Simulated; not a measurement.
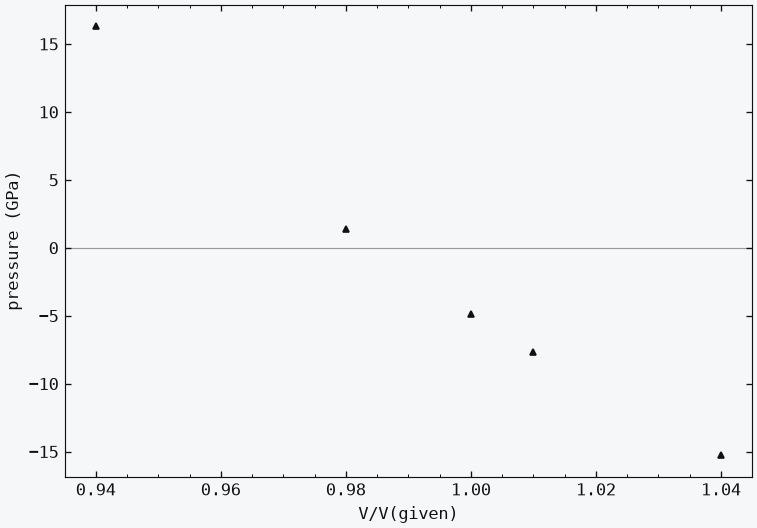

Caption: Pressure against V/V(given) for PIr₂, space group Fm-3m (No. 225).

V(given) is 14.13 Å³/atom.

The pressure falls from 16.3 GPa at V/V(given) 0.94 to −15.3 GPa at 1.04, and changes sign near 0.98. The volume at zero pressure from a fit of the pressures is 13.9 Å³/atom. The bulk modulus from that fit is 319 GPa.

Calculation: periodic Kohn-Sham DFT of a crystal at fixed atoms, scaled to the stated factor times the given cell; pressure positive in compression. Level: LDA.

```
       setting            value
        method  frozen-core PAW
    relativity           scalar
        k mesh         11×11×11
   occupations      Fermi–Dirac
smearing width          0.05 eV
   wave cutoff           420 eV
       PAW set           soft_2
```

Cell as given: a = 3.914 Å, b = 3.914 Å, c = 3.914 Å, α = 60.00°, β = 60.00°, γ = 60.00°; 3 atoms.

Caveats: PAW files made with PBE; no spin-orbit coupling on heavy atoms.

Timing: 5 timed runs behind this (inputs of 3 atoms) needed 3.5 to 29 s of wall time each (median 4.2 s), on one thread of AMD EPYC 7R32 (Zen 2). The hosts were shared, and the program was a development build.
